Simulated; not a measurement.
```
CELL_PARAMETERS angstrom
-2.09366 3.62632 0.00000
2.09366 3.62632 0.00000
0.00000 2.41755 -10.43403
ATOMIC_POSITIONS crystal
Bi 0.39807 0.38636 0.81322
Bi 0.60193 0.61364 0.18678
Se 0.00000 0.00000 0.00000
Se 0.22960 0.18907 0.33691
Se 0.77040 0.81093 0.66309
```

Space group P-1; not relaxed (largest force 0.6 eV/Å).

All numbers below come from DFT PBE, scalar-relativistic, plane waves, PAW.

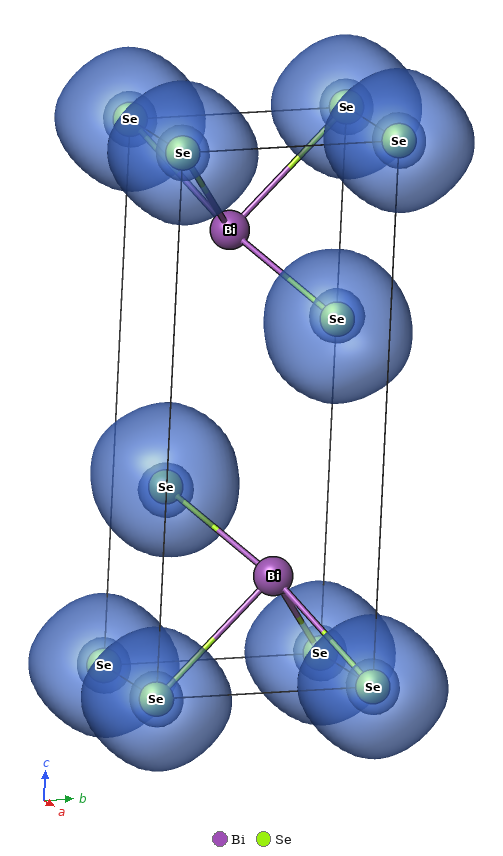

Bi2Se3. Isosurface of the electron localisation function at 0.6 (blue), seen slightly off an axis. Core shells and regions of very low density are left out. Sticks mark near contacts.

In a PAW calculation such maps are meaningful between the atoms, not at the nuclei.

What do the ELF domains correspond to?

Answer. The surface consists of three regions wrapped around Se (the valence shell of each), counted in one cell of 5 atoms. Any copies at cell faces, edges or corners count once.

Values along the shortest contacts:
Bi–Se (2.76 Å): the ELF is about 0.50 at the midpoint and 0.35 at its lowest between the atoms. Bi–Se (2.92 Å): the ELF is about 0.45 at the midpoint and 0.35 at its lowest between the atoms.

Does the calculation give a band gap?

Answer. It is gapped, with a Kohn–Sham gap of 0.64 eV on the k-point mesh (the band edges may lie off the mesh, which would make the gap smaller).

Timing: the PBE single point behind this (5 atoms in its input) took 31 s of wall time on 2 threads of virtual AMD Turin (Zen 5), with a peak memory of 0.86 GiB. Launch command: `dft run input.yaml --threads 2 --pin off --max-ram 5120MiB --backend cpu --events-out ev --progress --plain --runs-dir out`. The host was shared, and the program was a development build.
